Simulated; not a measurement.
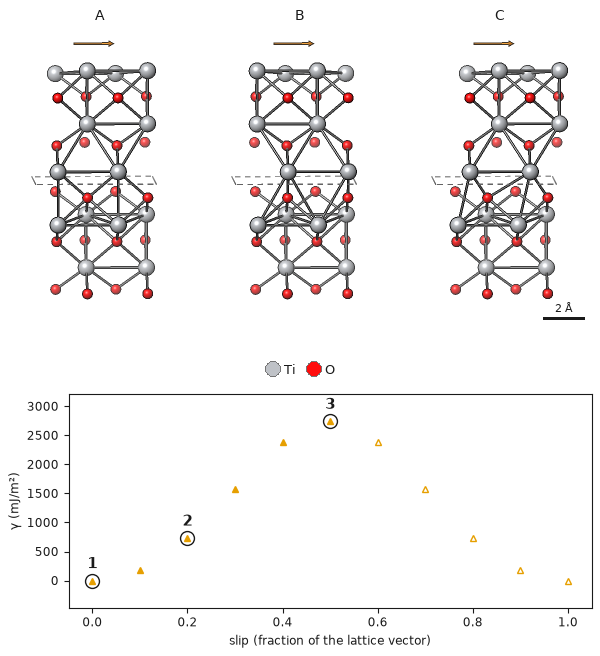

Energy scan for a crystal of Ti2O3 (P2_1/m), in which the crystal above a cut along the (0 0 1) plane of the conventional cell (between a plane of O below and one of Ti above, 1.23 Å apart) is slid rigidly by fractions of an in-plane lattice vector 2.95 Å long (a generalised stacking fault). One cut stands in each cell, which starts 14.3 Å high; nothing is relaxed, and the dashed outline marks the cut, the arrow on top the direction of slip. The frames are shuffled; the numbered points of the plot belong to them. Hollow markers are points alike by symmetry, not computed again. Style: ball-and-stick. Shown: the layers on both sides of the cut, from the side, nearly along the cut plane.

Theory: DFT PBEsol, scalar-relativistic, plane waves, PAW. Settings: plane-wave cutoff 420 eV; k-point mesh 7 × 11 × 3; occupations gaussian; smearing width 0.03 eV; no spin polarisation. Energies (free energies at the smearing named) are counted from the relaxed crystal.

Which frame belongs to which numbered point?

Point 1 is frame A (the slip 0.00, 0 mJ/m²); 2 is frame C (the slip 0.20, 732 mJ/m²); 3 is frame B (the slip 0.50, 2741 mJ/m²). The curve starts and ends at zero, since a full lattice vector restores the crystal. Its highest computed point is 2741 mJ/m² at slip 0.50, which the unstable stacking-fault energy of this rigid path equals or slightly exceeds. No local minimum shows among the points, so there is no metastable fault on this line. The path is symmetric about half-way. Relaxation across the fault would lower the values.

Cost: 6 of the runs behind this (PBEsol single point; inputs of 20 atoms) took 21 to 67 s of wall time each (median 47 s), on 2 threads of AMD EPYC 9R45 (Zen 5). Launch command: `dft run input.yaml --threads 2 --pin off --max-ram 5120MiB --backend cpu --events-out ev --progress --plain --runs-dir out`. The hosts were shared, and the program was a development build.
